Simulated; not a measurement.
Input

```
crystal:
  lattice:
    - [4.16686639, 0.0, 0.0]
    - [0.0, 4.16686639, 0.0]
    - [0.0, 0.0, 8.3415737]
  atoms:
    - { symbol: Sr, position: [0.0, 0.0, 0.5] }
    - { symbol: La, position: [0.0, 0.0, 0.0] }
    - { symbol: B, position: [0.20137147, 0.5, 0.24928251] }
    - { symbol: B, position: [0.20137147, 0.5, 0.75071749] }
    - { symbol: B, position: [0.5, 0.5, 0.3987952] }
    - { symbol: B, position: [0.5, 0.5, 0.89985568] }
    - { symbol: B, position: [0.5, 0.20137147, 0.24928251] }
    - { symbol: B, position: [0.5, 0.20137147, 0.75071749] }
    - { symbol: B, position: [0.5, 0.5, 0.10014432] }
    - { symbol: B, position: [0.5, 0.5, 0.6012048] }
    - { symbol: B, position: [0.5, 0.79862853, 0.24928251] }
    - { symbol: B, position: [0.5, 0.79862853, 0.75071749] }
    - { symbol: B, position: [0.79862853, 0.5, 0.24928251] }
    - { symbol: B, position: [0.79862853, 0.5, 0.75071749] }
basis:
  ecutwfc: 420
  fft_grid_basis: typed
kpoints:
  mp_grid: { grid: [8, 8, 4] }
hamiltonian:
  xc: pbe
  pseudopotentials: { kind: paw }
scf:
  occupations: { method: gaussian, width: 0.05 }
  n_extra_bands: 14
output:
  forces: true
  stress: false
  eigenvalues: true
  bader: false
  write_density: false
  volumetric_format: npy
  band_densities:
    - { e_range: [-0.25, 0.25] }
    - { e_range: [-1.2, 0.0] }
    - { e_range: [0.0, 1.2] }
    - { e_range: [-10.31, -6.86] }
    - { e_range: [-6.86, -3.43] }
    - { e_range: [-15.28, -14.38] }
    - { e_range: [-17.74, -16.67] }
  dos:
    e_range: [-30, 8]
    de: 0.02
    method: { smearing: { sigma: 0.03, scheme: gaussian } }
    projected: { site_lists: { B: [B], La: [La], Sr: [Sr] } }
checkpoint:
  read: start.run
  write: ck
  compress: false
  write_wavefunctions: false
  write_every: 100000
```

Run with:

```sh
dft run input.yaml --threads 4 --pin off --max-ram 8192MiB --backend cpu --events-out ev --progress --plain --runs-dir out
```

The picture shows the conventional cell (a = 4.17 Å, b = 4.17 Å, c = 8.34 Å, α = 90.00°, β = 90.00°, γ = 90.00°).

Space group P4/mmm. The cell comes from a database of computed structures, not from a measurement.

Theory: DFT PBE, scalar-relativistic, plane waves, PAW.

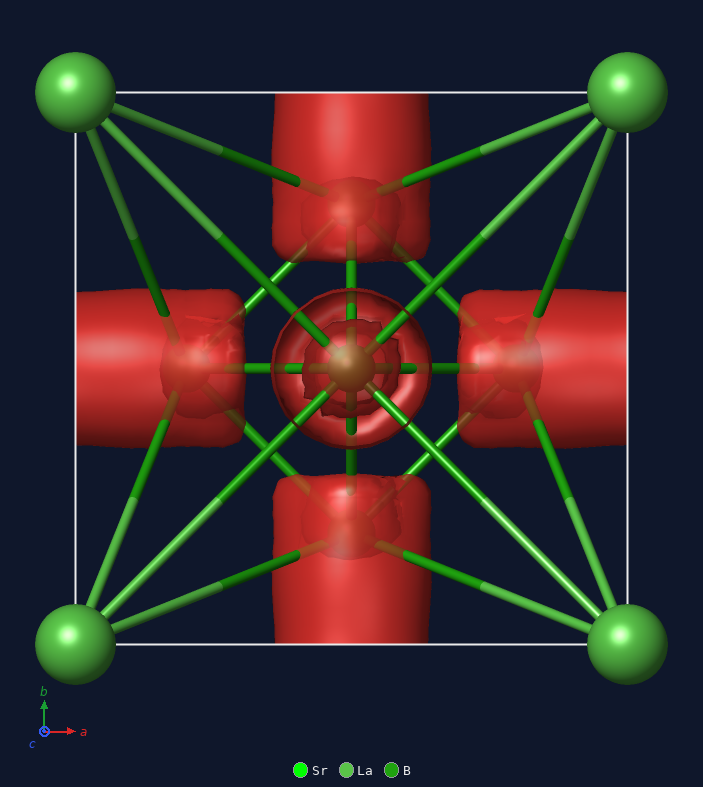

SrLaB12. Density of the Kohn–Sham states from −6.9 to −3.4 eV about the Fermi level (the middle third of the occupied valence band), scaled to one electron a cell: red surface at 0.015 1/Å³, in the conventional cell seen along the c axis.

Core electrons are frozen (PAW), so the fields are smoothed inside the atomic spheres.

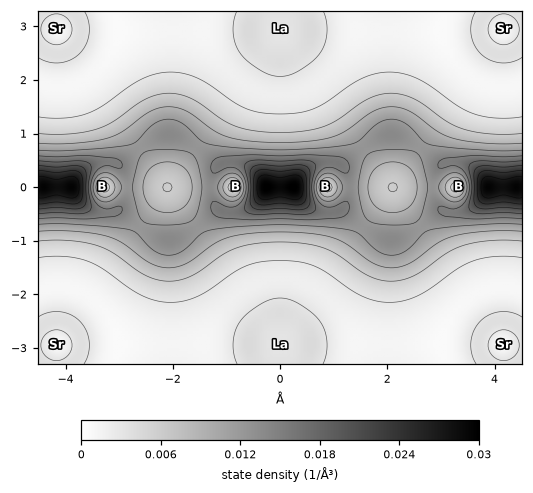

Second picture: a map on the (110) plane of the conventional cell.

Q: Which atoms and orbitals make up these states?

A: Projected on a minimal set of atomic orbitals (Löwdin), they are B 2p (80 %) and B 2s (10 %). At the bottom of an sp band the diffuse p orbitals of such a set take a share of s-like charge between the atoms, so the p share there is overstated.
In space (atomic cells sized by Bader volumes) the density divides as B about 90 %, La little and Sr little.

The run took 12 s on 4 threads of Arm Neoverse N1, on a shared host, peak memory 0.63 GiB.
